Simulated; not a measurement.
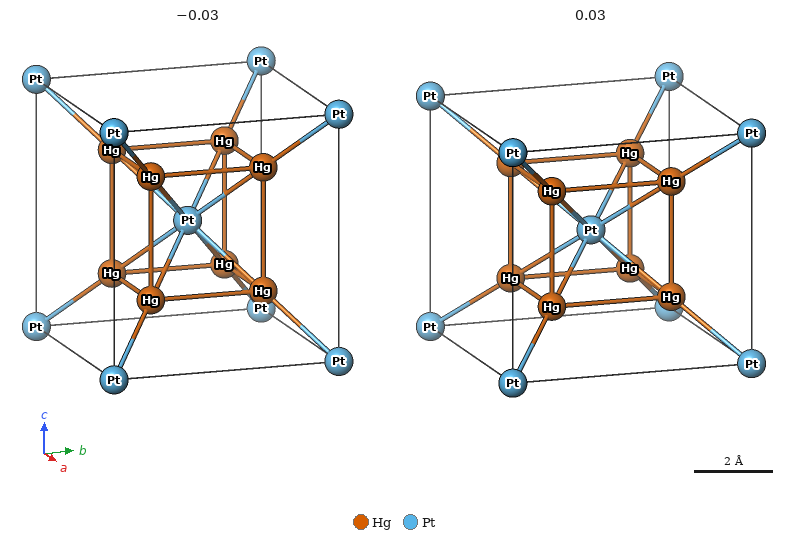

A crystal of Hg$_{4}$Pt (set up in Im-3m), under biaxial strain in the a–b plane (c relaxed, atoms fixed by symmetry), with energies (extrapolated to zero smearing) counted from the relaxed crystal, which is the row at zero. The picture shows the first and the last member. The picture is a ball-and-stick view of the cell of the calculation, seen slightly off an axis.

Computed with an electronic-structure code: DFT PBE, scalar-relativistic, plane waves, PAW. Settings: plane-wave cutoff 420 eV; k-point mesh 6 × 6 × 6; occupations gaussian; smearing width 0.1 eV; no spin polarisation; force threshold 0.008 eV/Å.

| strain | energy (meV/atom) | a (Å) | c (Å) |
| --- | --- | --- | --- |
| −0.03 | 10.95 | 6.177 | 6.608 |
| −0.02 | ? | ? | ? |
| −0.01 | 1.05 | 6.304 | 6.439 |
| 0.0 | 0.00 | 6.368 | 6.368 |
| 0.01 | 1.29 | 6.431 | 6.285 |
| 0.02 | 4.98 | 6.495 | 6.219 |
| 0.03 | 11.11 | 6.559 | 6.161 |

Question: Estimate the missing row from the others, and compare with the calculation.

Answer: A parabola through three neighbouring rows (−0.03, −0.01, 0.0) gives, with Lagrange weights, (0.3333)(10.95) + (1.0000)(1.05) + (−0.3333)(0.00) = 4.70 meV/atom. The calculation gives 4.64 meV/atom (a = 6.240 Å, c = 6.523 Å). The estimate is 0.06 meV/atom too high. From the first member to the last: Hg–Hg 3.304 → 3.081 Å, Hg–Hg 3.088 → 3.279 Å, Hg–Pt 2.738 → 2.784 Å.

The whole series:

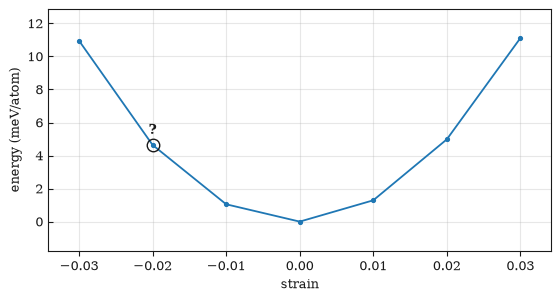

Wall times with 10 atoms in the input, where recorded: PBE single point, 16 s; PBE cell relaxation (6 runs), 1.9 to 3 min each. They ran on one thread (processor not recorded). Each time covers all that its run computed. The program was a development build.
